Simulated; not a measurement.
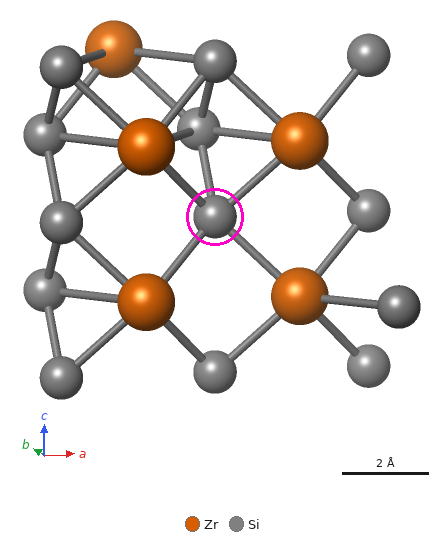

Perfect ZrSi2. The picture is a ball-and-stick view of the atoms within 5.4 Å of one point, in a slice 3.4 Å thick across the line of sight, seen slightly off an axis.

All numbers below come from DFT PBE, scalar-relativistic, plane waves, PAW. (plane-wave cutoff 420 eV; k-point mesh 4 × 3 × 4; occupations gaussian; smearing width 0.1 eV; no spin polarisation) The cell is small and the k-mesh coarse, so the numbers are rough. The axes drawn are those of the host's conventional cell.

A silicon atom is replaced by zirconium at the ringed place, in charge state 0. The supercell has 30 sites, and the atoms are relaxed at the host's cell.

**Predict the relaxed surroundings of the defect.**

In the host the Si atom has 2 Si at 2.42 Å, 4 Zr at 2.72 Å; the Zr atom ends with 6 Si at 2.77 to 2.84 Å, 4 Zr at 2.80 to 2.82 Å. Of the host's atoms, a silicon atom moves furthest from its site, by 0.23 Å. The Zr atom itself moves about 0.79 Å from where it was put, the exact value depending on how a shift of the host is counted. Relaxing the atoms from the host's sites lowers the energy by 2.95 eV. At a tolerance of 0.02 Å the relaxed supercell has space group C2.

The relaxed defect, seen from the same direction:

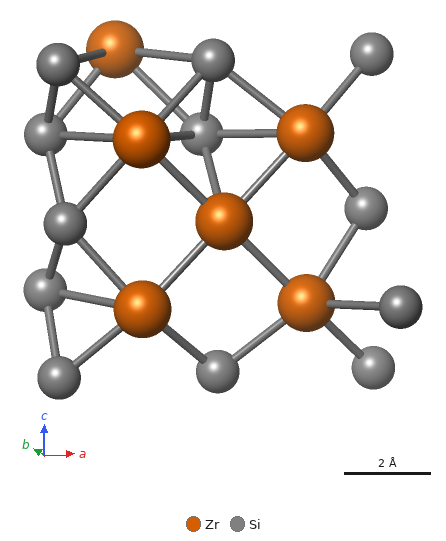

Wall times with 30 atoms in the input, where recorded: PBE single point, 29 s; PBE relaxation, 6.1 min. They ran on 4 threads of Arm Neoverse V1. Launch command: `dft run input.yaml --threads 4 --pin off --max-ram 10240MiB --backend cpu --events-out ev --progress --plain --runs-dir out`. Each time covers all that its run computed. The machines were shared, so the times are rough. The program was a development build.
